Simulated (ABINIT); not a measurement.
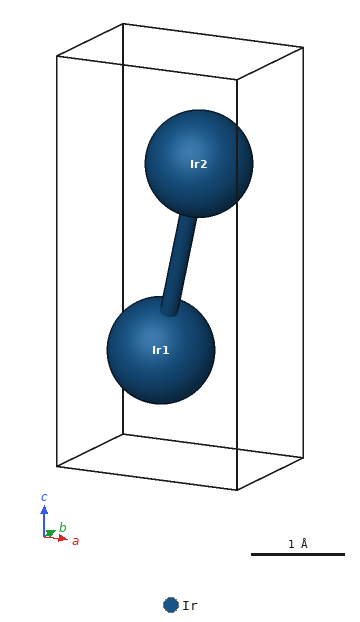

**Figure 1.** The input geometry (ball-and-stick view of the cell of the calculation, seen slightly off an axis; atoms are numbered from 1 in the order of the input). An atom can appear more than once, as a periodic image. Near neighbours in the periodic cell (some may lie outside the picture): Ir has 12 Ir at 2.74 to 2.75 Å.

## Run report: Ir, positron calculation (part 1 of 2)

- system: Ir (P6₃/mmc, 2 atoms in the cell)
- method: Kohn-Sham DFT of a periodic cell, PBEsol, JTH PAW PBE v2.0, no spin polarisation (ABINIT 10.8.3)

The structure derives from a Materials Project entry.

### Output
```
.Version 10.8.3 of ABINIT
 DATASET    1 : space group P6_3/m m c (#194); Bravais hP (primitive hexag.)
================================================================================
 Values of the parameters that define the memory need for DATASET  1.
     intxc =       0    ionmov =       0      iscf =      17    lmnmax =      18
     lnmax =       6     mgfft =      36  mpssoang =       3    mqgrid =    3001
     natom =       2  nloc_mem =       2    nspden =       1   nspinor =       1
    nsppol =       1      nsym =      24    n1xccc =       1    ntypat =       1
    occopt =       6   xclevel =       2
       mpw =         734          nfft =       14400          nkpt =          30
 PAW method is used; the additional fine FFT grid is defined by:
   mgfftf=        48    nfftf =     43200
================================================================================
================================================================================

 DATASET    2 : space group P6_3/m m c (#194); Bravais hP (primitive hexag.)
================================================================================
 Values of the parameters that define the memory need for DATASET  2.
     intxc =       0    ionmov =       0      iscf =      17    lmnmax =      18
     lnmax =       6     mgfft =      36  mpssoang =       3    mqgrid =    3001
     natom =       2  nloc_mem =       2    nspden =       1   nspinor =       1
    nsppol =       1      nsym =      24    n1xccc =       1    ntypat =       1
    occopt =       2   xclevel =       2
       mpw =         351          nfft =       14400          nkpt =           1
 PAW method is used; the additional fine FFT grid is defined by:
   mgfftf=        48    nfftf =     43200
================================================================================
================================================================================

--------------------------------------------------------------------------------
------------- Echo of variables that govern the present computation ------------
--------------------------------------------------------------------------------
 -outvars: echo values of preprocessed input variables --------
            acell      5.1993506897E+00  5.1993506897E+00  8.4325059944E+00 Bohr
              amu      1.92220000E+02
             ecut      1.80000000E+01 Hartree
           getden1          0
           getden2          1
              ixc     -116133
      ixcpositron1          1
      ixcpositron2          3
           jdtset        1    2
           kptopt1          1
           kptopt2          0
         kptrlatt        8    0    0      0    8    0      0    0    4
          kptrlen1     3.37300240E+01
          kptrlen2     3.00000000E+01
            natom           2
            nband1         19
            nband2          1
           ndtset           2
            ngfft          20      20      36
          ngfftdg          30      30      48
             nkpt1         30
             nkpt2          1
            nline1          4
            nline2         10
           nnsclo1          0
           nnsclo2          2
            nstep          80
             nsym          24
           ntypat           1
           occopt1          6
           occopt2          2
        optforces1          2
        optforces2          0
        optstress1          1
        optstress2          0
        pawecutdg      3.60000000E+01 Hartree
         positron1          0
         positron2          1
           prtden1          1
           prtden2          0
        prtebands           0
           prteig           0
            prtwf           0
            rprim      1.0000000000E+00  0.0000000000E+00  0.0000000000E+00
                      -5.0000000000E-01  8.6602540380E-01  0.0000000000E+00
                       0.0000000000E+00  0.0000000000E+00  1.0000000000E+00
           shiftk1     0.00000000E+00  0.00000000E+00  0.00000000E+00
           shiftk2     5.00000000E-01  5.00000000E-01  5.00000000E-01
          spgroup         194
           toldfe1     0.00000000E+00 Hartree
           toldfe2     1.00000000E-07 Hartree
           tolvrs1     1.00000000E-10
           tolvrs2     0.00000000E+00
           tsmear1     3.67493222E-03 Hartree
           tsmear2     1.00000000E-02 Hartree
            typat      1  1
           useylm           1
           xangst      3.1359016766E-17  1.5885087681E+00  1.1155725000E+00
                       1.3756889473E+00  7.9425438406E-01  3.3467175000E+00
            xcart      5.9259953265E-17  3.0018465203E+00  2.1081264986E+00
                       2.5996753448E+00  1.5009232602E+00  6.3243794958E+00
             xred      3.3333333333E-01  6.6666666667E-01  2.5000000000E-01
                       6.6666666667E-01  3.3333333333E-01  7.5000000000E-01
            znucl       77.00000

================================================================================

 chkinp: Checking input parameters for consistency, jdtset=   1.

 chkinp: Checking input parameters for consistency, jdtset=   2.

================================================================================
== DATASET  1 ==================================================================

--- !DatasetInfo
iteration_state: {dtset: 1, }
dimensions: {natom: 2, nkpt: 30, mband: 19, nsppol: 1, nspinor: 1, nspden: 1, mpw: 734, }
cutoff_energies: {ecut:  18.0, pawecutdg:  36.0, }
electrons: {nelect:   3.00000000E+01, charge:   0.00000000E+00, occopt:   6.00000000E+00, tsmear:   3.67493222E-03, }
meta: {optdriver: 0, ionmov: 0, optcell: 0, iscf: 17, paral_kgb: 0, }
...

 Real(R)+Recip(G) space primitive vectors, cartesian coordinates (Bohr,Bohr^-1):
 R(1)=  5.1993507  0.0000000  0.0000000  G(1)=  0.1923317  0.1110428  0.0000000
 R(2)= -2.5996753  4.5027698  0.0000000  G(2)=  0.0000000  0.2220855  0.0000000
 R(3)=  0.0000000  0.0000000  8.4325060  G(3)=  0.0000000  0.0000000  0.1185887
 Unit cell volume ucvol=  1.9741744E+02 bohr^3
 Angles (23,13,12)=  9.00000000E+01  9.00000000E+01  1.20000000E+02 degrees

 Coarse grid specifications (used for wave-functions):

 getcut: wavevector=  0.0000  0.0000  0.0000  ngfft=  20  20  36
         ecut(hartree)=     18.000   => boxcut(ratio)=   2.01409

 Fine grid specifications (used for densities):

 getcut: wavevector=  0.0000  0.0000  0.0000  ngfft=  30  30  48
         ecut(hartree)=     36.000   => boxcut(ratio)=   2.10750

--- Pseudopotential description ------------------------------------------------
- pspini: atom type   1  psp file is ./Ir.GGA_PBE-JTH.xml
 Pseudopotential format is: paw10
 basis_size (lnmax)=  6 (lmn_size= 18), orbitals=   0   0   1   1   2   2
 Spheres core radius: rc_sph= 2.51065676
 Shapefunction is SIN type: shapef(r)=[sin(pi*r/rshp)/(pi*r/rshp)]**2
 Radius for shape functions =  2.20407242
 Compensation charge density is not taken into account in XC energy/potential

   2.10343922E+03                                ecore*ucvol(ha*bohr**3)
--------------------------------------------------------------------------------

================================================================================

--- !BeginCycle
iteration_state: {dtset: 1, }
solver: {iscf: 17, nstep: 80, nline: 4, wfoptalg: 10, }
tolerances: {tolvrs: 1.00E-10, }
...

     iter   Etot(hartree)      deltaE(h)  residm     nres2
 ETOT  1  -152.68096803493    -1.527E+02 9.196E+00 6.245E+00
 ETOT  2  -154.23428013597    -1.553E+00 1.116E-01 2.246E+00
 ETOT  3  -154.22821288644     6.067E-03 2.651E-01 2.655E-01
 ETOT  4  -154.22840762889    -1.947E-04 2.859E-02 3.475E-02
 ETOT  5  -154.22879805486    -3.904E-04 3.298E-02 3.789E-03
 ETOT  6  -154.22885911541    -6.106E-05 6.125E-02 7.032E-04
 ETOT  7  -154.22887290811    -1.379E-05 9.136E-03 9.071E-05
 ETOT  8  -154.22887586642    -2.958E-06 4.923E-03 1.112E-04
 ETOT  9  -154.22887608768    -2.213E-07 4.132E-03 1.333E-06
 ETOT 10  -154.22887628485    -1.972E-07 2.282E-03 1.069E-06
 ETOT 11  -154.22887633013    -4.528E-08 2.380E-03 1.048E-07
 ETOT 12  -154.22887634182    -1.169E-08 1.200E-03 1.240E-08
 ETOT 13  -154.22887634517    -3.354E-09 9.661E-04 2.290E-10
 ETOT 14  -154.22887634611    -9.352E-10 3.851E-04 5.054E-10
 ETOT 15  -154.22887634635    -2.427E-10 2.682E-04 1.202E-10
 ETOT 16  -154.22887634641    -6.406E-11 4.441E-04 2.996E-12

 At SCF step   16       nres2   =  3.00E-12 < tolvrs=  1.00E-10 =>converged.

 Cartesian components of stress tensor (hartree/bohr^3)
  sigma(1 1)=  3.38807571E-04  sigma(3 2)=  0.00000000E+00
  sigma(2 2)=  3.38807569E-04  sigma(3 1)=  0.00000000E+00
  sigma(3 3)=  5.11778482E-04  sigma(2 1)=  0.00000000E+00

--- !ResultsGS
iteration_state: {dtset: 1, }
comment   : Summary of ground state results
lattice_vectors:
- [  5.1993507,   0.0000000,   0.0000000, ]
- [ -2.5996753,   4.5027698,   0.0000000, ]
- [  0.0000000,   0.0000000,   8.4325060, ]
lattice_lengths: [   5.19935,    5.19935,    8.43251, ]
lattice_angles: [ 90.000,  90.000, 120.000, ] # degrees, (23, 13, 12)
lattice_volume:   1.9741744E+02
convergence: {deltae: -6.406E-11, res2:  2.996E-12, residm:  4.441E-04, diffor: null, }
etotal    :  -1.54228876E+02
entropy   :   0.00000000E+00
fermie    :   5.33051642E-01
cartesian_stress_tensor: # hartree/bohr^3
- [  3.38807571E-04,   0.00000000E+00,   0.00000000E+00, ]
- [  0.00000000E+00,   3.38807569E-04,   0.00000000E+00, ]
- [  0.00000000E+00,   0.00000000E+00,   5.11778482E-04, ]
pressure_GPa:  -1.1664E+01
xred      :
- [  3.3333E-01,   6.6667E-01,   2.5000E-01, Ir]
- [  6.6667E-01,   3.3333E-01,   7.5000E-01, Ir]
cartesian_forces: # hartree/bohr
- [ -4.66092950E-28,  -2.69098890E-28,  -0.00000000E+00, ]
- [  4.66092950E-28,   2.69098890E-28,  -0.00000000E+00, ]
force_length_stats: {min:   5.38197780E-28, max:   5.38197780E-28, mean:   5.38197780E-28, }
...

 Integrated electronic density in atomic spheres:
 ------------------------------------------------
 Atom  Sphere_radius  Integrated_density
    1        2.51066         13.53392571
    2        2.51066         13.53392571

================================================================================

 ----iterations are completed or convergence reached----

 Mean square residual over all n,k,spin=   15.197E-07; max=  44.413E-05
 reduced coordinates (array xred) for    2 atoms
       0.333333333333      0.666666666667      0.250000000000
       0.666666666667      0.333333333333      0.750000000000
 rms dE/dt=  1.4077E-27; max dE/dt=  2.1541E-27; dE/dt below (all hartree)
    1       0.000000000000      0.000000000000      0.000000000000
    2      -0.000000000000      0.000000000000      0.000000000000

 cartesian coordinates (angstrom) at end:
    1      0.00000000000000     1.58850876811824     1.11557250000000
    2      1.37568894730000     0.79425438405912     3.34671750000000

 cartesian forces (hartree/bohr) at end:
    1     -0.00000000000000    -0.00000000000000    -0.00000000000000
    2      0.00000000000000     0.00000000000000    -0.00000000000000
 frms,max,avg= 3.1072863E-28 4.6609295E-28   0.000E+00  0.000E+00  0.000E+00 h/b

 cartesian forces (eV/Angstrom) at end:
    1     -0.00000000000000    -0.00000000000000    -0.00000000000000
    2      0.00000000000000     0.00000000000000    -0.00000000000000
 frms,max,avg= 1.5978309E-26 2.3967463E-26   0.000E+00  0.000E+00  0.000E+00 e/A
 length scales=  5.199350689671  5.199350689671  8.432505994377 bohr
              =  2.751377894600  2.751377894600  4.462290000000 angstroms
 Fermi (or HOMO) energy (hartree) =   0.53305   Average Vxc (hartree)=  -0.48332
 Eigenvalues (hartree) for nkpt=  30  k points:
 kpt#   1, nband= 19, wtk=  0.00391, kpt=  0.0000  0.0000  0.0000 (reduced coord)
  -1.30949   -1.28601   -1.28601   -1.28327   -1.28220   -1.28220    0.12851    0.24202
   0.39380    0.39802    0.39802    0.42119    0.42119    0.44938    0.44938    0.50231
   0.54284    0.54284    0.67485
      occupation numbers for kpt#   1
   2.00000    2.00000    2.00000    2.00000    2.00000    2.00000    2.00000    2.00000
   2.00000    2.00000    2.00000    2.00000    2.00000    2.00000    2.00000    2.00000
  -0.00108   -0.00108    0.00000
 prteigrs : prtvol=0 or 1, do not print more k-points.
```

Launch command: `abinit run.abi > log 2>&1`.
